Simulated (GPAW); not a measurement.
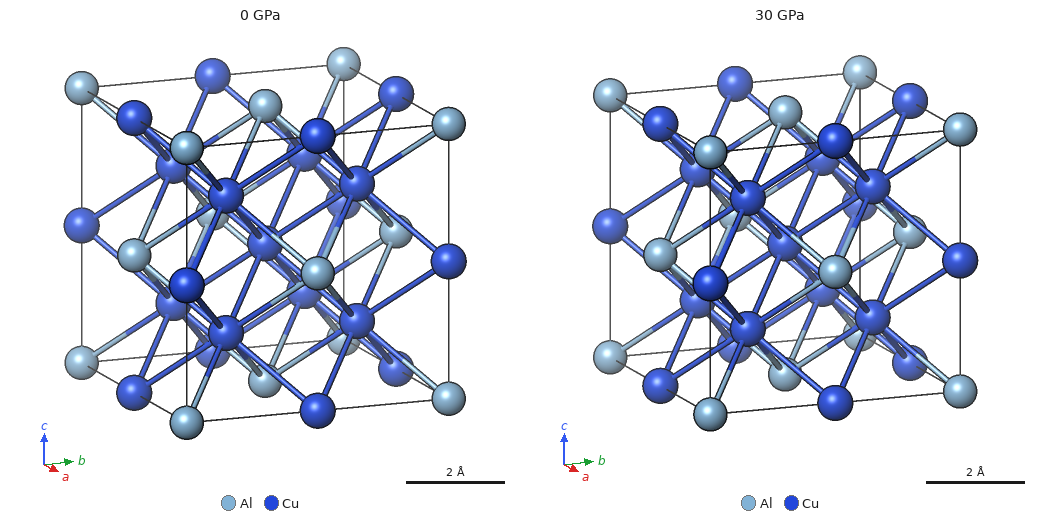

AlCu₃, D0₃ (BiF₃ or Fe₃Al type), space group Fm-3m (No. 225), relaxed (cell and atoms) under a series of hydrostatic pressures; the conventional cell is drawn at the lowest and the highest, to one scale (sticks follow a distance rule). The start was a structure listed in the Materials Project. It needn't be the stable form of this composition.

Alike in all runs: GPAW 26.7.0; functional PBEsol; potentials PAW data sets generated in the run's folder for this functional; cutoff 600 eV; k mesh 8 × 8 × 8 on the run's cell of 4 atoms; occupations fermi-dirac, width 0.05 eV; no spin polarisation; no spin-orbit coupling.

| pressure (GPa) | volume (Å³/atom) | a (Å) |
| --- | --- | --- |
| 0.0 | 12.101 | 5.785 |
| 2.0 | ? | ? |
| 5.1 | 11.722 | 5.724 |
| 10.0 | 11.418 | 5.674 |
| 19.8 | 10.911 | 5.589 |
| 30.0 | 10.488 | 5.516 |

Q: Fit a third-order Birch-Murnaghan equation to the rows given and use it to fill in the volume that is left out.

A: The fit gives V0 = 12.10 Å³/atom, B0 = 150 GPa and B0′ = 4.7, which puts the volume at 2.0 GPa at 11.94 Å³/atom. The run gave volume 11.943 Å³/atom; a 5.760 Å.

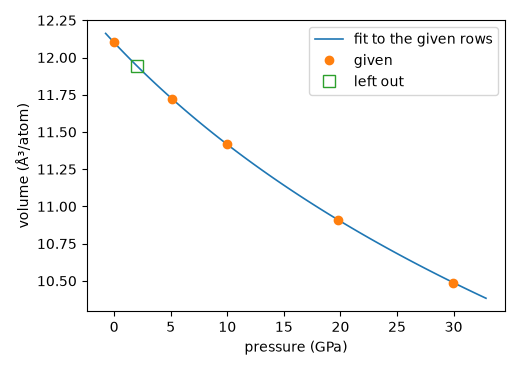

Volume against pressure, with the fit. The structure was kept in its own symmetry, so a change to another phase within this range wouldn't be seen.

Caveat: the grids may change between steps.

Time and hardware: 6 timed runs behind this (PBEsol cell relaxation; inputs of 4 atoms) took 94 s to 2.8 min of wall time each (median 2 min), on one thread of Arm Neoverse V2. The hosts were shared with other jobs.
